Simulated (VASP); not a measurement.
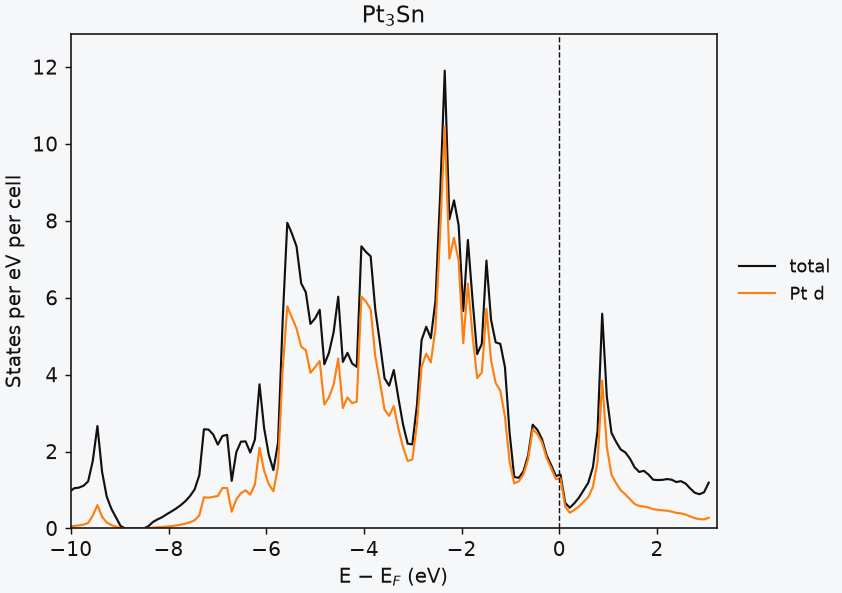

Density of states. Energies are counted from the Fermi level. The partial curves are projected inside the PAW spheres; the rest of the total lies in parts that aren't drawn and between the spheres.

This input was run:

POSCAR:
```
SnPt3
1.0
    4.0062367305      0.0000000000      0.0000000000
    0.0000000000      4.0062367305      0.0000000000
    0.0000000000      0.0000000000      4.0062367305
Sn Pt
1 3
Direct
    0.0000000000      0.0000000000      0.0000000000
    0.0000000000      0.5000000000      0.5000000000
    0.5000000000      0.0000000000      0.5000000000
    0.5000000000      0.5000000000      0.0000000000
```

INCAR.step1:
```
PREC = Accurate ; ENCUT = 520
EDIFF = 1E-6 ; ISMEAR = 0
SIGMA = 0.1 ; LREAL = F
LASPH = T ; NELM = 100
ALGO = Fast ; ISIF = 2
LWAVE = F ; LCHARG = T
LMAXMIX = 4 ; GGA = PS
NBANDS = 30
```

KPOINTS.step1:
```
Automatic mesh
0
Gamma
  10 10 10
```

INCAR.step2:
```
PREC = Accurate ; ENCUT = 520
EDIFF = 1E-6 ; ISMEAR = -5
SIGMA = 0.1 ; LREAL = F
LASPH = T ; NELM = 100
ALGO = Fast ; ISIF = 2
LWAVE = F ; LCHARG = F
LMAXMIX = 4 ; GGA = PS
LORBIT = 10 ; NEDOS = 1001
ICHARG = 11
```

KPOINTS.step2:
```
Automatic mesh
0
Gamma
  15 15 15
```

System: Pt3Sn, space group Pm-3m (No. 221), 4 atoms in the cell.

VASP; PBEsol, VASP PAW PBE potentials, release 64 (Sn_d, Pt), no spin polarisation, no spin-orbit coupling, 10×10×10 k mesh in the self-consistent step, 520 eV cutoff, Gaussian smearing of 0.1 eV.

### Metal or insulator, and how many states lie at the Fermi level?

It is a metal. The density of states is about 1.3 per eV and cell at the Fermi level (mean within 0.1 eV) and changes fast nearby: within 0.3 eV it runs from 0.54 to 2.1 per eV and cell.

### Where is the tallest peak in the window, and which states make it?

The tallest peak in the window is at −2.3 eV; by projected weight it is Pt d almost alone (inside the spheres).

The density of states was taken on a 15×15×15 mesh with the tetrahedron method. The PAW data sets were made with another functional. Spin-orbit coupling is left out, which matters for Pt and Sn. The cell was derived from a database entry in an earlier step, so it needn't be the measured one.

The VASP run behind this (4 atoms in its input) took 1.7 min of wall time on one MPI rank of Intel Xeon 6975P-C (Granite Rapids). The command was `mpirun -np 1 vasp_std > vasp.out`. The host was shared with other jobs.
